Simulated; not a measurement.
**Geometry relaxation of ZrS**

System: ZrS (Fm-3m, 2 atoms in the cell).
Method: DFT PBEsol, scalar-relativistic, plane waves, PAW, no spin polarisation.

The structure derives from an entry of the Crystallography Open Database. It belongs to a series of runs on one base structure; here: cell and atoms relaxed tightly for response.

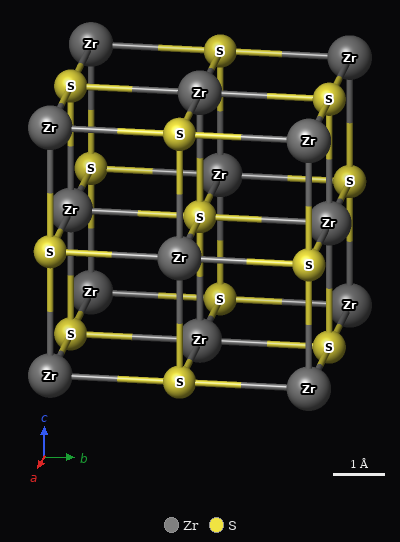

**Figure 1.** The starting structure (ball-and-stick view of the cell 4 times as large as that of the calculation, set on its symmetry axes, seen at an oblique angle).

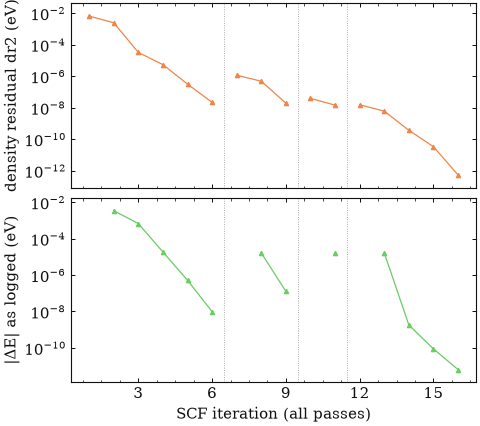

**Figure 2.** Convergence of the self-consistent field: density residual dr2 and size of the energy change against the SCF iteration. The dotted lines part the SCF passes of the relaxation: geometry steps, rejected trials and re-solves on a re-selected basis. The passes take 6, 3, 2 and 5 iterations.

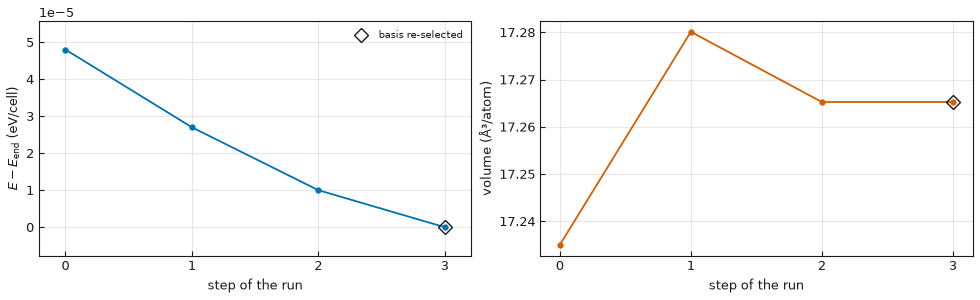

**Figure 3.** Progress of the relaxation, step by step (the first geometry is step 0 here and step 1 in the log). No atom moves by more than 0.005 Å relative to the cell. The volume changes by +0.2 %, with a = b = c 5.166 → 5.169 Å (+0.1 %). The space group stays Fm-3m (No. 225). After 2 geometry steps the energy has fallen by next to nothing (0.0 meV per cell of the calculation). All forces vanish by symmetry, so only the cell relaxes. The pressure goes from 0.26 to 0.00 GPa. A last SCF at the same geometry on a re-selected plane-wave basis shifts the energy by next to nothing (0.0 meV per cell of the calculation).

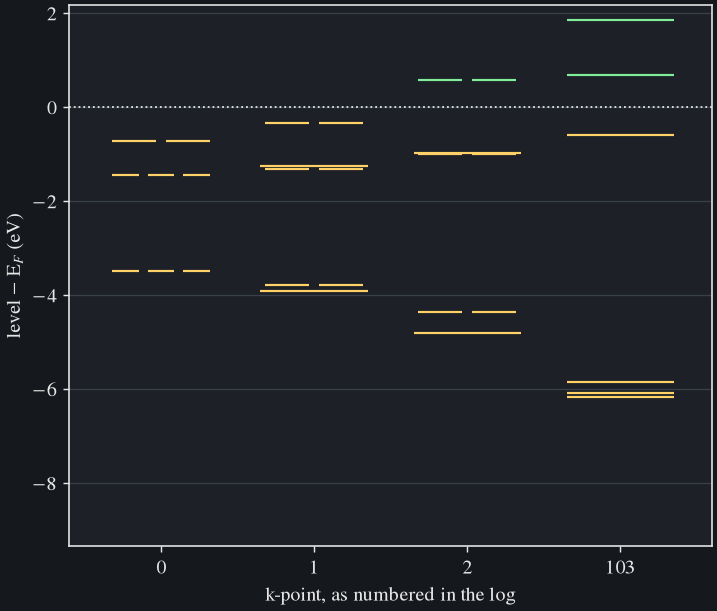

**Figure 4.** Kohn–Sham levels near the Fermi level (dotted) at the few k-points that the log prints; levels within 0.02 eV of each other stand side by side. The system is metallic on the full mesh.

The input that produced these results follows, with the program's output.

**Input file**
```yaml
crystal:
  lattice:
    - [0.0, 2.5830753507, 2.5830753507]
    - [2.5830753507, 0.0, 2.5830753507]
    - [2.5830753507, 2.5830753507, 0.0]
  atoms:
    - { symbol: Zr, position: [0.0, 0.0, 0.0] }
    - { symbol: S, position: [0.5, 0.5, 0.5] }
basis:
  ecutwfc: 420
kpoints:
  mp_grid: { grid: [14, 14, 14] }
hamiltonian:
  xc: pbesol
scf:
  occupations: { method: fermi_dirac, width: 0.15 }
output:
  forces: true
  stress: true
  eigenvalues: true
relax:
  adjacent_minimum: "off"
  f_tol: 0.001
  max_steps: 60
  cell: { stress_tol: 0.01 }
```

Command:
```bash
dft run input.yaml --threads 1 --pin off --max-ram 3072MiB --backend cpu --events-out ev --progress --plain --runs-dir out
```

**What the program printed**
```
band count auto-derived: 14 (N_el = 18.0; filled up to band 9; 13 by the electrons, moments and atoms)
Engine: dft, aarch64-unknown-linux-gnu
Pseudopotentials: kind: paw
Pseudopotential: Zr, paw, valence charge 12, recommended cutoff 420 eV (normal), Zr.paw
Pseudopotential: S, paw, valence charge 6, recommended cutoff 420 eV (normal), S.paw
Functional definition: PBEsol
  exchange = pbesol_x
  correlation = pbesol_c
Crystal: 2 atoms, lattice volume = 34.470 Å³
Basis set: ecut = 420 eV, 645 PW (Γ), exchange–correlation on 50×50×50 points (8 copies of the dense FFT grid, shifted against one another)
Bands: 14, of which v1, the nominal top of the filled ones, is band 9 counted from 1 (8 counted from 0)
Symmetry: 48 space group operations
Space group: Fm-3m (ITA 225), of the structure as read, at distance tolerance 3.3e-5 Å
k-points: 104 of 2744
Non-local potential: Zr, projectors of the file, l = 0: 3, l = 1: 2, l = 2: 2, l = 3: 2
Non-local potential: S, projectors of the file, l = 0: 2, l = 1: 2, l = 2: 2
PAW form: soft (Blöchl's): semilocal exchange-correlation on the pseudo side does not see the compensation charge
PAW frozen core: Zr, regenerated for the run's functional, and the local potential with it (the file was generated under x = pbe(κ = 0.804, μ = 0.2195149727645171), c = pbe(β = 0.06672455060314922))
PAW frozen core: S, regenerated for the run's functional, and the local potential with it (the file was generated under x = pbe(κ = 0.804, μ = 0.2195149727645171), c = pbe(β = 0.06672455060314922))
PAW one-centre angular grid: Zr, 590 points (default); XC on 64 Gauss nodes
PAW one-centre angular grid: S, 110 points (default); XC on 64 Gauss nodes
Initial density: superposition of atomic densities (neutral atoms: chi_scale 0, normalization atom), corrected by the library's trained network
Initial wavefunctions: pseudopotential atomic-orbital guess
Functional: x = pbesol(κ = 0.804, μ = 0.12345679012345678), c = pbesol(β = 0.046)
SCF iter   1: F=—  HF=-5016.654956 eV  |F-HF|=—  |Δ(HF+E_count)|=         —  Δρ=4.02e-3  dr2=6.49e-3  ethr=1.77e-3  ⟨swp⟩=5.1  Hψ=7953  notcnv=0
preconditioner: auto → Kerker (q_TF=auto, 2.448 Å⁻¹)  [metal: Δε(μ)=0.036 eV  Ē_g=9.560 eV  σ=0.150 eV  W_gap=0.06  n_scr=14 (ndim 8)  ℏωp=20.0 eV  f_vac=0.000  D(μ)=1.29/eV (n_scr^D=14)]
SCF iter   2: F=—  HF=-5016.651521 eV  |F-HF|=—  |Δ(HF+E_count)|=   3.44e-3  Δρ=2.49e-3  dr2=2.44e-3  ethr=3.60e-5  ⟨swp⟩=1.6  Hψ=2458  notcnv=0
SCF iter   3: F=—  HF=-5016.650852 eV  |F-HF|=—  |Δ(HF+E_count)|=   6.69e-4  Δρ=3.96e-4  dr2=3.19e-5  ethr=1.35e-5  ⟨swp⟩=2.2  Hψ=2150  notcnv=0
SCF iter   4: F=—  HF=-5016.650870 eV  |F-HF|=—  |Δ(HF+E_count)|=   1.84e-5  Δρ=1.18e-4  dr2=5.36e-6  ethr=1.77e-7  ⟨swp⟩=2.7  Hψ=2356  notcnv=0
SCF iter   5: F=—  HF=-5016.650870 eV  |F-HF|=—  |Δ(HF+E_count)|=   5.09e-7  Δρ=2.79e-5  dr2=3.10e-7  ethr=2.98e-8  ⟨swp⟩=1.6  Hψ=1685  notcnv=0
SCF iter   6: F=-5016.650870 eV  HF=-5016.650870 eV  |F-HF|=1.24e-8  |Δ(HF+E_count)|=   9.66e-9  Δρ=7.11e-6  dr2=2.16e-8  ethr=5.56e-10  ⟨swp⟩=4.3  Hψ=5171  notcnv=0
SCF 1 converged in 6 iterations: F = -5016.650870 eV  dr2 = 2.16e-8
  greatest PAW one-centre occupation: 0.996 electrons in one spin orbital (limit 2), on the Zr atom at site 0 (counted from 0), in its partial waves of l = 0
relax step   1: F+E_penalty+E_count = -5016.65086982 eV  Δ(F+E_penalty+E_count) = +0.000e0 eV  max|allowed force component| = 2.860e-30 eV/Å  Δτ_max = 0.0000 Å  P = +0.258 GPa  Ω = 34.470 Å³  (6 SCF iters, dr2 threshold 1.00e-7 eV, accepted)
Crystal: 2 atoms, lattice volume = 34.560 Å³
Initial density: handed on by an earlier stage of this run
Initial wavefunctions: those handed on with the density
iter 1 solved again at ethr=8.57e-9 eV; its pass at ethr=3.10e-3 eV (dr2=1.54e-6 eV) is discarded
SCF iter   1: F=—  HF=-5016.650875 eV  |F-HF|=—  |Δ(HF+E_count)|=         —  Δρ=5.75e-5  dr2=1.14e-6  ethr=8.57e-9  ⟨swp⟩=2.0  Hψ=8956  notcnv=0
preconditioner: auto → Kerker (q_TF=auto, 2.447 Å⁻¹)  [metal: Δε(μ)=0.019 eV  Ē_g=9.554 eV  σ=0.150 eV  W_gap=0.03  n_scr=14 (ndim 8)  ℏωp=20.0 eV  f_vac=0.000  D(μ)=1.30/eV (n_scr^D=14)]
SCF iter   2: F=—  HF=-5016.650891 eV  |F-HF|=—  |Δ(HF+E_count)|=   1.63e-5  Δρ=3.59e-5  dr2=4.76e-7  ethr=6.35e-9  ⟨swp⟩=1.0  Hψ=1456  notcnv=0
SCF iter   3: F=-5016.650891 eV  HF=-5016.650891 eV  |F-HF|=2.63e-9  |Δ(HF+E_count)|=   1.25e-7  Δρ=6.95e-6  dr2=1.92e-8  ethr=9.25e-10  ⟨swp⟩=3.0  Hψ=4852  notcnv=0
SCF 2 converged in 3 iterations: F = -5016.650891 eV  dr2 = 1.92e-8
relax step   2: F+E_penalty+E_count = -5016.65089066 eV  Δ(F+E_penalty+E_count) = -2.083e-5 eV  max|allowed force component| = 2.038e-30 eV/Å  Δτ_max = 0.0000 Å  P = -0.127 GPa  Ω = 34.560 Å³  energy of the carried Pulay correction = -1.587e-5 eV  (3 SCF iters, dr2 threshold 1.66e-7 eV, accepted)
Crystal: 2 atoms, lattice volume = 34.530 Å³
iter 1 solved again at ethr=3.53e-10 eV; its pass at ethr=3.10e-3 eV (dr2=6.36e-8 eV) is discarded
SCF iter   1: F=—  HF=-5016.650891 eV  |F-HF|=—  |Δ(HF+E_count)|=         —  Δρ=1.40e-5  dr2=3.87e-8  ethr=3.53e-10  ⟨swp⟩=2.4  Hψ=9353  notcnv=0
preconditioner: auto → Kerker (q_TF=auto, 2.448 Å⁻¹)  [metal: Δε(μ)=0.019 eV  Ē_g=9.560 eV  σ=0.150 eV  W_gap=0.03  n_scr=14 (ndim 8)  ℏωp=20.0 eV  f_vac=0.000  D(μ)=1.30/eV (n_scr^D=14)]
SCF iter   2: F=-5016.650908 eV  HF=-5016.650908 eV  |F-HF|=7.49e-9  |Δ(HF+E_count)|=   1.64e-5  Δρ=7.98e-6  dr2=1.44e-8  ethr=2.15e-10  ⟨swp⟩=4.0  Hψ=4041  notcnv=0
SCF 3 converged in 2 iterations: F = -5016.650908 eV  dr2 = 1.44e-8
relax step   3: F+E_penalty+E_count = -5016.65090769 eV  Δ(F+E_penalty+E_count) = -1.703e-5 eV  max|allowed force component| = 9.072e-30 eV/Å  Δτ_max = 0.0000 Å  P = -0.001 GPa  Ω = 34.530 Å³  energy of the carried Pulay correction = -1.065e-5 eV  (2 SCF iters, dr2 threshold 4.00e-8 eV, accepted)
Initial wavefunctions: pseudopotential atomic-orbital guess (no wavefunctions were taken with the density)
iter 1 solved again at ethr=2.00e-7 eV; its pass at ethr=3.10e-3 eV (dr2=3.59e-5 eV) is discarded
SCF iter   1: F=—  HF=-5016.650902 eV  |F-HF|=—  |Δ(HF+E_count)|=         —  Δρ=8.41e-6  dr2=1.53e-8  ethr=2.00e-7  ⟨swp⟩=2.8  Hψ=11683  notcnv=0
eigensolver tolerance schedule: the retry pair's looser diagonalisation over-reported the residual by 2340.53 of it (diagonalisation noise at 0.18 of the residual, at the tolerance the schedule requests for it); recorded, not acted on — ethr = c·dr2/N_el stays at c = 1.0e-1
SCF iter   2: F=—  HF=-5016.650918 eV  |F-HF|=—  |Δ(HF+E_count)|=   1.63e-5  Δρ=4.95e-6  dr2=5.99e-9  ethr=8.52e-11  ⟨swp⟩=2.2  Hψ=2442  notcnv=0
SCF iter   3: F=—  HF=-5016.650918 eV  |F-HF|=—  |Δ(HF+E_count)|=   1.78e-9  Δρ=8.83e-7  dr2=3.65e-10  ethr=3.33e-11  ⟨swp⟩=1.3  Hψ=1617  notcnv=0
SCF iter   4: F=—  HF=-5016.650918 eV  |F-HF|=—  |Δ(HF+E_count)|=  8.73e-11  Δρ=2.87e-7  dr2=3.32e-11  ethr=2.03e-12  ⟨swp⟩=2.5  Hψ=2281  notcnv=0
SCF iter   5: F=-5016.650918 eV  HF=-5016.650918 eV  |F-HF|=9.09e-13  |Δ(HF+E_count)|=  6.37e-12  Δρ=4.95e-8  dr2=5.30e-13  ethr=1.00e-12  ⟨swp⟩=3.8  Hψ=6102  notcnv=0
SCF 4 converged in 5 iterations: F = -5016.650918 eV  dr2 = 5.30e-13
relax step   4: F+E_penalty+E_count = -5016.65091786 eV  Δ(F+E_penalty+E_count) = -1.017e-5 eV  max|allowed force component| = 1.420e-29 eV/Å  Δτ_max = 0.0000 Å  P = -0.000 GPa  Ω = 34.530 Å³  stress off target by 3.68e-4 GPa  SCF on the basis re-selected at this cell (its energy is not comparable with the rows above)  (5 SCF iters)
basis re-selected at this cell: Δ(F+E_penalty+E_count) = -1.017e-5 eV, ΔP = +0.000 GPa vs the last step (what re-selecting the basis moved, of the pressure what is left beyond the Pulay correction that the steps carried, after the strain that the cell walked since its last selection, with what the two solves' SCF thresholds leave and, on support functions, any second-order correction that the steps lacked; it is no measure of the basis error at this ecutwfc). This SCF's stress stands 3.68e-4 GPa from its target on what of the cell is left free (relax.cell.stress_tol is 1.00e-2 GPa) and its largest allowed force component is 1.42e-29 eV/Å (relax.f_tol is 1.00e-3 eV/Å): within both
SCF converged after 5 iterations
Free energy (F): -5016.650918 eV
Harris-Foulkes:  -5016.650918 eV  (|F-HF|=9.09e-13)
Internal energy: -5016.555258 eV  (E = F + TS)
E sigma→0 (E₀):  -5016.603088 eV
Entropy (-TS):   -0.095660 eV (-47.830 meV/atom)
Fermi energy:    15.227888 eV
--- Per-component energies (eV) ---
  E_band       = -60.546585
  E_kinetic    = 446.462049
  E_local      = -673.254559  (includes V_loc(G=0)·N_el)
  E_nonlocal   = 109.542135
  E_hartree    = 212.584916
  E_xc         = -259.632696
  E_vxc        = -281.858554  (∫ρ·V_xc dr)
  E_paw        = -3484.443024  (= ΣΔE_a)
  E_vpaw       = -86.607522  (= ΣTr[D̂ρ^β])
  E_aug_tail   = 0.000027  (compensation charges beyond the density's cutoff)
  E_ewald      = -1368.041777
  E_core_change = 0.227670  (= ΣΔE_core)
  E_smearing   = -0.095660  (= −TS)
  E_closure    = 0.000000  (closes the sum)
  Σ components = -5016.650918   (vs F -5016.650918, Δ=0.00e0)
--- Forces (eV/Å), atoms counted from 1 ---
  atom   1  Zr     0.00000000    -0.00000000     0.00000000
  atom   2  S     -0.00000000     0.00000000     0.00000000
  max |Σ_I F_I| component: 1.79e-29 eV/Å
--- Stress (GPa, compression-positive) ---
       -0.000368      -0.000000      -0.000000
       -0.000000      -0.000368      -0.000000
       -0.000000      -0.000000      -0.000368
  P = ⅓ Tr σ = -0.0004 GPa (-0.004 kbar)
--- Band table (eV; the first three rows and the last of 104) ---
  k-point 0: bands = ["-34.5290", "-12.5253", "-12.5253", "-12.5253", "-0.7827", "11.7379", "11.7379", "11.7379", "13.7805", "13.7805", "13.7805", "14.5012", "14.5012", "17.4389"]
  k-point 1: bands = ["-34.5273", "-12.5476", "-12.5271", "-12.5271", "-0.7102", "11.3082", "11.4422", "11.4422", "13.9083", "13.9083", "13.9583", "14.8810", "14.8810", "17.7458"]
  k-point 2: bands = ["-34.5227", "-12.6091", "-12.5322", "-12.5322", "-0.5023", "10.4046", "10.8565", "10.8565", "14.2135", "14.2135", "14.2472", "15.7892", "15.7892", "18.5243"]
  k-point 103: bands = ["-34.4850", "-12.7783", "-12.7340", "-12.6764", "0.4446", "9.0543", "9.1300", "9.3736", "14.6282", "15.9122", "17.0693", "17.8094", "17.8687", "22.5045"]
--- Relaxed structure (3 steps of the walk, 3 accepted, 1 SCFs on fresh bases) ---
  F+E_penalty+E_count = -5016.65091786 eV   max|allowed force component| = 1.420e-29 eV/Å   (the final SCF, on the basis selected at the relaxed cell)
  cell:  # Å, volume = 34.5305 Å³
    - [-3.248256107598115e-34, 2.5845856158274527, 2.5845856158274527]
    - [2.5845856158274527, -8.088903102221748e-34, 2.5845856158274527]
    - [2.5845856158274527, 2.5845856158274527, -4.9042520182891805e-34]
  atoms:
    - { symbol: Zr, position: [-3.3978971940183855e-37, 4.61143190617585e-37, 8.980156869941841e-37] }
    - { symbol: S, position: [0.5000000000000001, 0.5000000000000001, 0.5000000000000001] }
```

**Trajectory as extended XYZ (Å, eV, eV/Å), 4 frames, from step=1 to step=4**
```
2
Lattice="0.0000 2.5831 2.5831 2.5831 0.0000 2.5831 2.5831 2.5831 0.0000" Properties=species:S:1:pos:R:3:forces:R:3 step=1 energy=-5016.65087 pressure_GPa=0.26
Zr    0.0000    0.0000    0.0000    0.0000   0.0000   0.0000
S     2.5831    2.5831    2.5831    0.0000   0.0000   0.0000
2
Lattice="0.0000 2.5853 2.5853 2.5853 0.0000 2.5853 2.5853 2.5853 0.0000" Properties=species:S:1:pos:R:3:forces:R:3 step=2 energy=-5016.65089 pressure_GPa=-0.13
Zr    0.0000    0.0000    0.0000    0.0000   0.0000   0.0000
S     2.5853    2.5853    2.5853    0.0000   0.0000   0.0000
2
Lattice="0.0000 2.5846 2.5846 2.5846 0.0000 2.5846 2.5846 2.5846 0.0000" Properties=species:S:1:pos:R:3:forces:R:3 step=3 energy=-5016.65091 pressure_GPa=-0.00
Zr    0.0000    0.0000    0.0000    0.0000   0.0000   0.0000
S     2.5846    2.5846    2.5846    0.0000   0.0000   0.0000
2
Lattice="0.0000 2.5846 2.5846 2.5846 0.0000 2.5846 2.5846 2.5846 0.0000" Properties=species:S:1:pos:R:3:forces:R:3 step=4 energy=-5016.65092 pressure_GPa=-0.00
Zr    0.0000    0.0000    0.0000    0.0000   0.0000   0.0000
S     2.5846    2.5846    2.5846    0.0000   0.0000   0.0000
```

**Key numbers**

| quantity | value |
| --- | --- |
| outcome | converged |
| space group (tolerance 0.01 Å) | Fm-3m (225) |
| electrons treated | 18 |
| free energy | −5016.6509 eV |
| Fermi energy | 15.228 eV |
| gap on the k-point mesh | none (metallic) |
| pressure | 0.00 GPa |
| final volume | 34.53 Å³ |
| largest force (length of the vector) at the end | under 0.001 eV/Å |
| final cell | a = 3.655 Å, b = 3.655 Å, c = 3.655 Å, α = 60.00°, β = 60.00°, γ = 60.00° |
| hardware | 1 thread of Arm Neoverse V1, 112 GiB of memory available, shared host |
| wall time | 11 s |
| peak memory | 0.34 GiB |

**Notes**

Results are sensitive to the k-point mesh.
